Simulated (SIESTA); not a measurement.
## A series of single points on ZnF$_{2}$

System: ZnF$_{2}$ (P4₂/mnm, 6 atoms in the cell).
Method: Kohn-Sham DFT of a periodic cell, PBE, PseudoDojo 0.4 standard, converted to PSML, no spin polarisation (SIESTA 5.4.2).

The 7 runs differ only in the geometry, by an even scaling of the cell at fixed fractional positions. The structure derives from an entry of the Crystallography Open Database.

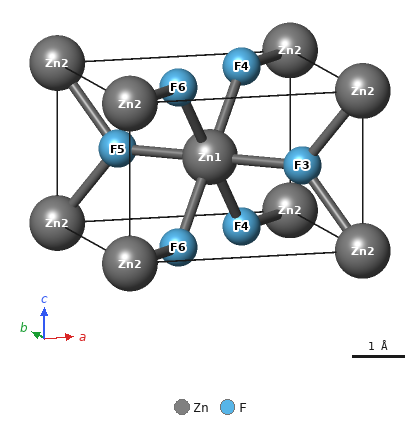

Figure 1. The structure of run 4 (ball-and-stick view of the cell of the calculation, seen slightly off an axis; atoms are numbered from 1 in the order of the input). An atom can appear more than once, as a periodic image.

## Input of run 4
```
SystemName                      ZnF2
SystemLabel                     ZnF2
NumberOfSpecies                 2
NumberOfAtoms                   6
%block ChemicalSpeciesLabel
  1  30 Zn
  2   9 F
%endblock ChemicalSpeciesLabel

LatticeConstant                 1.0 Ang
%block LatticeVectors
     4.7048000000     0.0000000000     0.0000000000
     0.0000000000     4.7048000000     0.0000000000
     0.0000000000     0.0000000000     3.1338000000
%endblock LatticeVectors
AtomicCoordinatesFormat         Fractional
%block AtomicCoordinatesAndAtomicSpecies
     0.5000000000     0.5000000000     0.5000000000  1  Zn
     0.0000000000     0.0000000000     0.0000000000  1  Zn
     0.8024000000     0.1976000000     0.5000000000  2  F
     0.6976000000     0.6976000000     0.0000000000  2  F
     0.1976000000     0.8024000000     0.5000000000  2  F
     0.3024000000     0.3024000000     0.0000000000  2  F
%endblock AtomicCoordinatesAndAtomicSpecies

%block kgrid.MonkhorstPack
    6   0   0  0.0
    0   6   0  0.0
    0   0   9  0.0
%endblock kgrid.MonkhorstPack
XC.Functional                   GGA
XC.Authors                      PBE
PAO.BasisSize                   DZP
PAO.EnergyShift                 0.003 Ry
Mesh.Cutoff                     800 Ry
OccupationFunction              FD
ElectronicTemperature           0.05 eV
MaxSCFIterations                120
SCF.MustConverge                false
SCF.Mixer.Method                Pulay
SCF.Mixer.Weight                0.25
SCF.Mixer.History               8
SCF.DM.Tolerance                5.0e-05
SCF.H.Tolerance                 1.0e-03 eV
WriteForces                     true
Charge.Mulliken                 end
Charge.Hirshfeld                end
Charge.Voronoi                  end
SaveRho                         true
SaveElectrostaticPotential      true
%block PAO.Basis
  Zn 5
  n=3 0 2
    2.271 0.000
  n=4 0 2
    6.330 0.000
  n=3 1 2
    2.532 0.000
  n=4 1 1
    6.330
  n=3 2 2
    4.164 0.000
%endblock PAO.Basis
```

Command:
```bash
siesta < ZnF2.fdf > ZnF2.out 2>&1
```

Lattice vectors (Å) and fractional positions of run 4:
```
   4.704800    0.000000    0.000000
   0.000000    4.704800    0.000000
   0.000000    0.000000    3.133800
Zn  0.500000  0.500000  0.500000
Zn  0.000000  0.000000  0.000000
F   0.802400  0.197600  0.500000
F   0.697600  0.697600  0.000000
F   0.197600  0.802400  0.500000
F   0.302400  0.302400  0.000000
```

Run 3 has the same physical settings and fractional positions; its lattice vectors (Å) are:
```
   4.673223    0.000000    0.000000
   0.000000    4.673223    0.000000
   0.000000    0.000000    3.112767
```

## Results, with one run withheld

| run | volume per atom (Å³) | free energy per atom, from the lowest run given (meV) | pressure (GPa) | gap on the mesh (eV) |
| --- | --- | --- | --- | --- |
| 1 | 10.868 | 57.10 | 15.50 | 4.15 |
| 2 | 11.099 | 37.01 | 12.37 | 4.10 |
| 3 | 11.330 | ? | ? | ? |
| 4 | 11.561 | 10.81 | 6.10 | 4.01 |
| 5 | 11.792 | 3.75 | 3.69 | 3.96 |
| 6 | 12.024 | 0.23 | 1.21 | 3.91 |
| 7 | 12.255 | 0.00 | −0.80 | 3.85 |

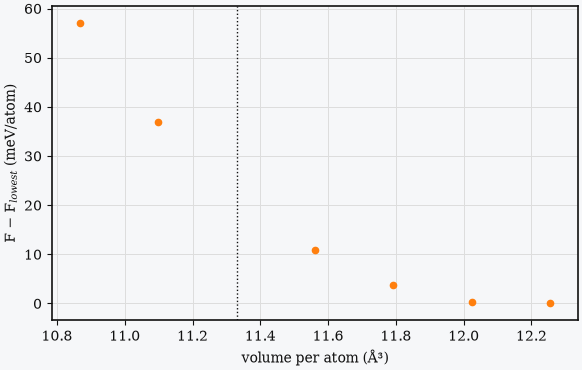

Figure 2. Free energy per atom of the runs given; the dotted line marks run 3.

What should run 3 give?

A cubic polynomial in V^(−2/3) (the Birch–Murnaghan form), fitted to the 6 runs given, misses them by at most 0.02 meV per atom. With x = V^(−2/3) − 0.19534 Å⁻², it reads F = 9.9635 + 3298 x + 2.6629e+05 x² + 1.0166e+05 x³ (meV per atom). At run 3 it gives 21.74 meV per atom, and the run itself gives 21.57. The slope of the fit gives a pressure −dF/dV of 9.05 GPa there, and the run prints 9.01 GPa. The fit has its minimum at 12.158 Å³ per atom, where V d²F/dV² gives 111 GPa. Cell shape and fractional positions are held, so this is the stiffness under even scaling; the relaxed bulk modulus wasn't computed. The gap on the mesh goes, without turning, from 4.15 eV in run 1 to 3.85 eV in run 7; run 3 has 4.05 eV. These are gaps of this functional on this mesh, which can miss the band edges; they aren't the measured gap.

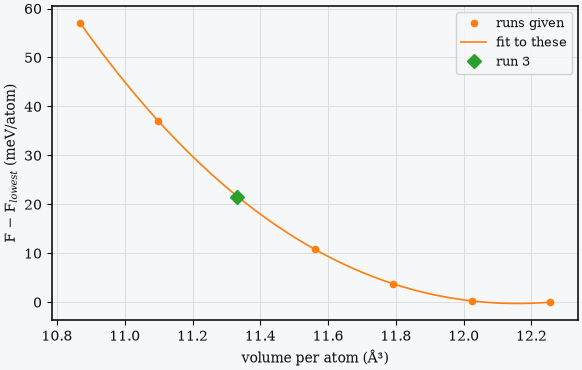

Figure 3. The fit and the withheld run.

## Some lines of the output (run 3)
```
[...]
outcell: Cell volume (Ang**3)        :     67.9798
stepf: Fermi-Dirac step function
siesta: Etot    =    -14049.394504
siesta: FreeEng =    -14049.395714
        iscf     Eharris(eV)        E_KS(eV)     FreeEng(eV)     dDmax    Ef(eV) dHmax(eV)
siesta: E_KS(eV) =           -14062.5106
siesta: E_KS - E_eggbox =    -14062.5106
siesta: Etot    =    -14062.510630
siesta: FreeEng =    -14062.510630
siesta:         Fermi =      -4.773861
siesta: Cell volume =         67.979769 Ang**3
    Orbital volume contribution        =           1.916158 eV
```

Notes: Points of doubt noted for this run: mulliken charges of long orbitals; valence orbitals made in semicore potential. With a small basis of atomic orbitals these values can differ much from converged plane-wave results.

Timing: 7 timed runs behind this (PBE single point; inputs of 6 atoms) needed 48 to 60 s of wall time each (median 53 s), on one thread of Arm Neoverse V1. The hosts were shared, so the times are rough.
